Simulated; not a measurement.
# Calculations on RbTh$_{2}$Se$_{6}$

**1. Relaxation**

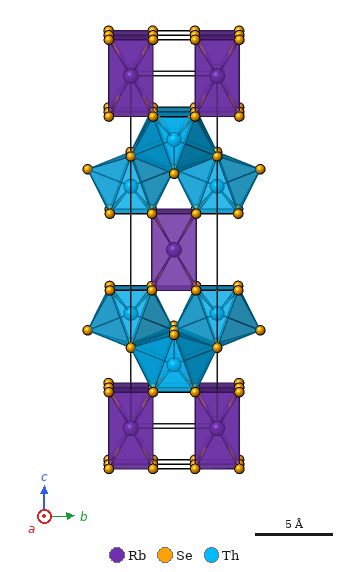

Crystalline RbTh2Se6 (built on the RbTh2Se6-type type), before the relaxation. The picture is a polyhedral view of the conventional cell (2 times the calculation's cell), seen from a free direction. Lengths and directions refer to the drawn axes.

Case: volume × 1.020.

Level of theory: DFT PBE, scalar-relativistic, plane waves, PAW.

Input
```yaml
crystal:
  lattice:
    - [-2.1403342666, 2.8267150978, 11.5716431907]
    - [2.1403342666, -2.8267150978, 11.5716431907]
    - [2.1403342666, 2.8267150978, -11.5716431907]
  atoms:
    - { symbol: Rb, position: [0.0, 0.0, 0.0] }
    - { symbol: Se, position: [0.1473083988, 0.3911153024, 0.7561930965] }
    - { symbol: Se, position: [0.2285591088, 0.2285591088, 0.0] }
    - { symbol: Se, position: [0.3650777941, 0.6088846976, 0.7561930965] }
    - { symbol: Se, position: [0.6349222059, 0.3911153024, 0.2438069035] }
    - { symbol: Se, position: [0.8526916012, 0.6088846976, 0.2438069035] }
    - { symbol: Se, position: [0.7714408912, 0.7714408912, 0.0] }
    - { symbol: Th, position: [0.3197501797, 0.8197501797, 0.5] }
    - { symbol: Th, position: [0.6802498203, 0.1802498203, 0.5] }
basis:
  ecutwfc: 420
  ecutrho_ratio: 4
kpoints:
  mp_grid: { grid: [8, 8, 8] }
hamiltonian:
  xc: pbe
scf:
  occupations: { method: gaussian, width: 0.05 }
output:
  forces: true
  stress: true
  eigenvalues: true
relax:
  f_tol: 0.01
  max_steps: 40
  cell: { stress_tol: 0.1, fix: [volume] }
```

Predict the outcome.

The largest moves relative to the cell, 0.032 Å, are those of Se2, Se4, Se5 and Se6. Se5 goes along [0 −1 −2]. Largest moves by element: Se 0.032 Å, Th 0.015 Å. Rb stays in place. The drawn cell changes at constant volume: a 4.281 → 4.270 Å (−0.3 %), b 5.653 → 5.637 Å (−0.3 %), c 23.143 → 23.270 Å (+0.5 %). Near-neighbour distances that change, for instance: Rb1–Se2 3.610 → 3.638 Å, Se2–Se5 2.757 → 2.739 Å, Se3–Th8 3.006 → 2.991 Å, Se2–Th8 3.035 → 3.023 Å. The space group stays Immm (No. 71). The energy falls by 0.9 meV per atom in 3 accepted moves (4 points after the start). Largest force component: 0.09 eV/Å at the start, 0.0025 eV/Å at the end. Pressure: −1.11 GPa at the start and −0.62 GPa at the end. The SCF was repeated once at an unchanged geometry on a basis and grid sized afresh for the cell, which shifted the energy by less than 0.05 meV per atom at most.

**2. Relaxation**

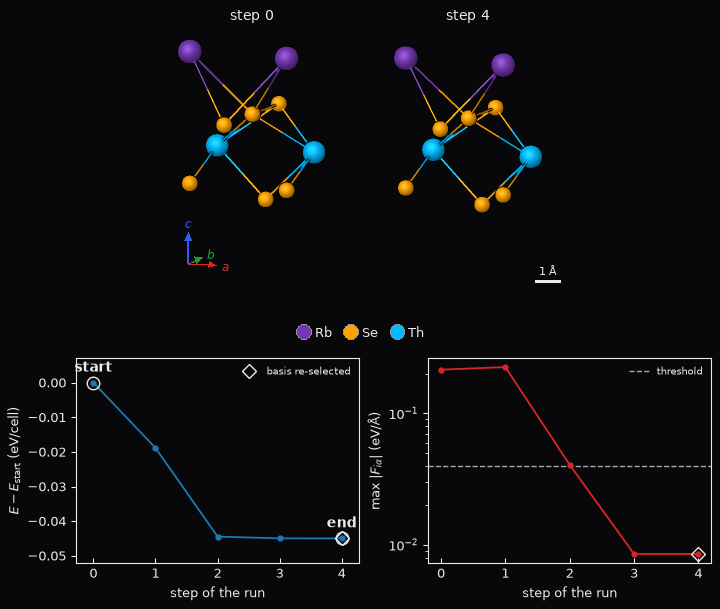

First and last geometry of a relaxation of crystalline RbTh2Se6 (built on the RbTh2Se6-type type) (coarse preliminary run), with the history of the run. The picture is a ball-and-stick view of the atoms within 4.2 Å of the atom that moves most (axes of the conventional cell (2 times the calculation's cell)), seen slightly off an axis. Lengths and directions refer to the drawn axes.

Case: volume 30.745 Å^3/atom.

Level of theory: DFT PBE, scalar-relativistic, plane waves, PAW. (plane-wave cutoff 420 eV; k-point mesh 6 × 6 × 6; occupations gaussian; smearing width 0.05 eV; no spin polarisation; cell relaxed at fixed volume; force threshold 0.04 eV/Å; at most 40 steps)

> Did the run converge, and what did it change?

It converged. Over 3 accepted moves (4 points after the start) the energy falls by 45.0 meV per cell of the calculation. Largest force component: 0.22 eV/Å at the start, 0.0085 eV/Å at the end. Pressure: 0.96 GPa at the start and −0.24 GPa at the end. The SCF was repeated once at an unchanged geometry on a basis and grid sized afresh for the cell, which shifted the energy by less than 0.05 meV per cell of the calculation at most. The largest moves relative to the cell, 0.074 Å, are those of Se atoms. Largest moves by element: Se 0.074 Å, Th 0.036 Å. Rb stays in place. The drawn cell changes at constant volume: a 4.237 → 4.261 Å (+0.6 %), b 5.581 → 5.614 Å (+0.6 %), c 23.404 → 23.136 Å (−1.1 %). Near-neighbour distances that change, for instance: Rb–Se 3.674 → 3.607 Å, Se–Se 2.704 → 2.742 Å, Se–Th 2.957 → 2.988 Å, Se–Th 2.993 → 3.020 Å. The space group stays Immm (No. 71). The run took of the order of 9 core-minutes on a shared host.

**3. A change**

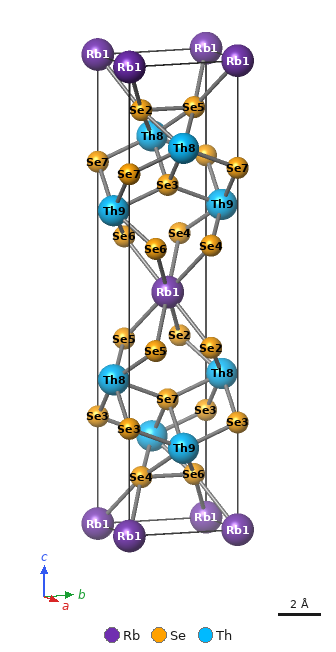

The starting point is a crystal of RbTh2Se6 (built on the RbTh2Se6-type type). A ball-and-stick model of the conventional cell (2 times the calculation's cell), seen slightly off an axis. Lengths and directions refer to the drawn axes.

All numbers below come from an electronic-structure code, DFT PBE, scalar-relativistic, plane waves, PAW. Settings: plane-wave cutoff 420 eV; k-point mesh 8 × 8 × 8; occupations gaussian; smearing width 0.05 eV; no spin polarisation.

Now this is done to it. The volume is changed by +2.0 %. The cell's shape and the atoms are relaxed at that volume.

Q: Predict the response.

A: The energy rises by 1.2 meV per atom. Pressure: 0.0 GPa before, −0.6 GPa after. The volume changes by +2.0 %, with a 4.253 → 4.270 Å (+0.4 %), b 5.616 → 5.637 Å (+0.4 %), c 22.991 → 23.270 Å (+1.2 %). The largest moves relative to the cell, 0.032 Å, are those of Se2, Se4, Se5 and Se6. Se2 goes along [0 1 −2]. Largest moves by element: Se 0.032 Å, Th 0.015 Å. Rb stays in place. Among the bonded contacts that change: Rb–Se 3.586 → 3.638 Å, Se–Th 3.016 → 3.023 to 3.033 Å, Se–Th 2.986 → 2.991 Å. The space group stays Immm (No. 71).
